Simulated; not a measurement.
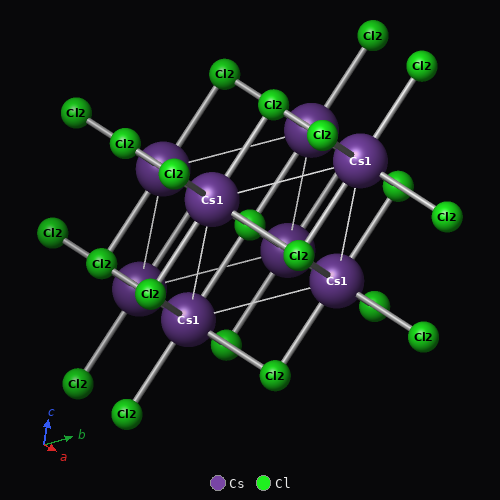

The system is CsCl (Fm-3m, No. 225; 2 atoms in the cell); the picture shows the reference structure. The cell is strained homogeneously, by one strain along x and y and another along z, with fractional coordinates fixed (x, y and z along the cube axes). The first coordinate is: strain along x and y; the second: strain along z. Grid: 5 × 5 points. Energies: meV/atom, counted from the lowest grid point. The reference cell is the one listed in the database, not relaxed at this level. All numbers below come from an electronic-structure code, DFT PBEsol, scalar-relativistic, plane waves, PAW. Settings: cutoff 420 eV, k-mesh 6×6×6, gaussian smearing 0.05 eV, no spin polarisation.

Its coordinates:

```yaml
crystal:
  lattice:
    - [0.00000, 3.51000, 3.51000]
    - [3.51000, 0.00000, 3.51000]
    - [3.51000, 3.51000, 0.00000]
  atoms:
    - { symbol: Cs, position: [0.00000, 0.00000, 0.00000] }
    - { symbol: Cl, position: [0.50000, 0.50000, 0.50000] }
```

Range: strain along x and y from −8 to 8 %; strain along z from −8 to 8 %.

What will the energy surface look like?

The lowest grid point is at strain along x and y = 0 %, strain along z = −4 %. The bottom of the well lies between grid points, at about strain along x and y = −2 %, strain along z = −2 %, about 4.3 meV/atom lower on the interpolated surface. It is the only kind of minimum in the scanned range. The highest grid point, strain along x and y = 8 %, strain along z = 8 %, lies 107 meV/atom above the lowest. Round the minimum the valley is somewhat tilted: raising strain along x and y shifts the best value of strain along z downwards (coupling k₁₂/√(k₁₁k₂₂) about 0.2). The gap on the k-mesh is 4.8 eV at the lowest point and runs from 4.2 to 5.0 eV over the map.

| strain along z ↓, strain along x and y → | −8 | −4 | 0 | 4 | 8 |
| --- | --- | --- | --- | --- | --- |
| 8 | 63 | 22 | 29 | 61 | 107 |
| 4 | 53 | 9 | 12 | 41 | 83 |
| 0 | 49 | 2 | 1 | 26 | 64 |
| −4 | 58 | 6 | 0 | 21 | 55 |
| −8 | 87 | 30 | 20 | 36 | 65 |

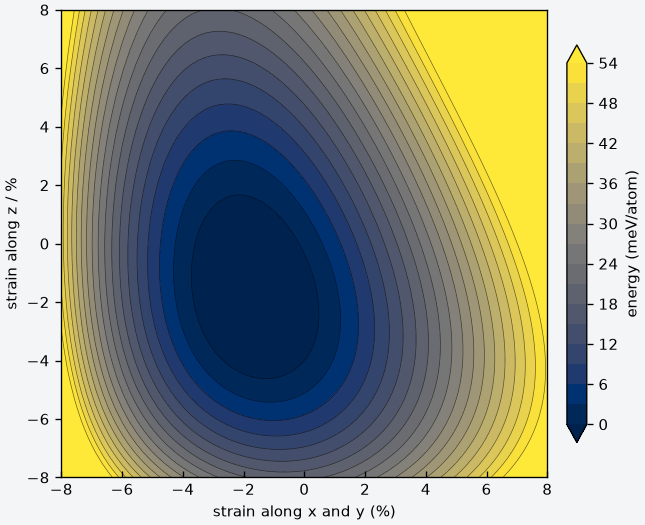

The picture shows filled contours, one colour for all values above the top of the scale. Between grid points the surface is interpolated.
